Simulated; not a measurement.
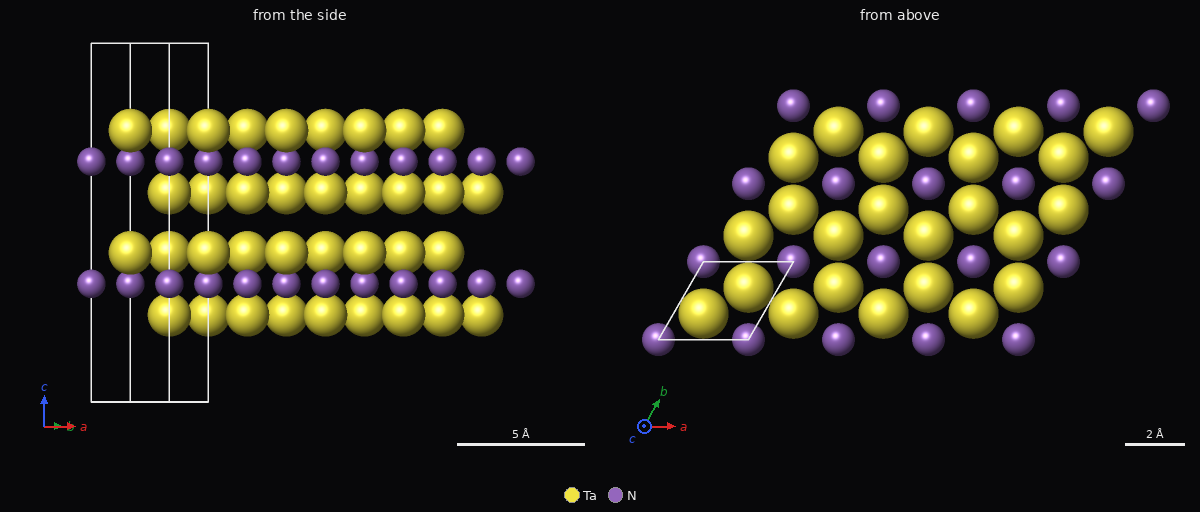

A spheres-only picture of a periodic slab, seen from the side and from above. The surface normal points up in side views; the box is the simulation cell. 4×3 cells are drawn in the plane, with atoms at the edges repeated.

The cell holds 4 Ta, 2 N.

**Name the terminations.**

The top face ends in Ta, the bottom face in Ta. The two faces are alike.

**Read the thickness off the scale bar.**

About 7 Å from the lowest to the highest atom, with about 7 Å of vacuum to the next image.

**Go down through the slab and list the planes.**

Six planes: Ta / N / Ta / Ta / N / Ta.

The starting point was a structure listed in the Materials Project. The crystal was then opened or pressed together across a cut. A calculation with the program used it as input.

At this level of theory the run's own cell isn't at rest (stretched, at -4 GPa), so its distances can differ from those at equilibrium, the more so the softer the solid.

The PBEsol single point behind this (6 atoms in its input) took 17 s on 2 threads of Arm Neoverse V2, with a peak memory of 0.69 GiB. The host was shared, so the time is rough. The program was a development build.
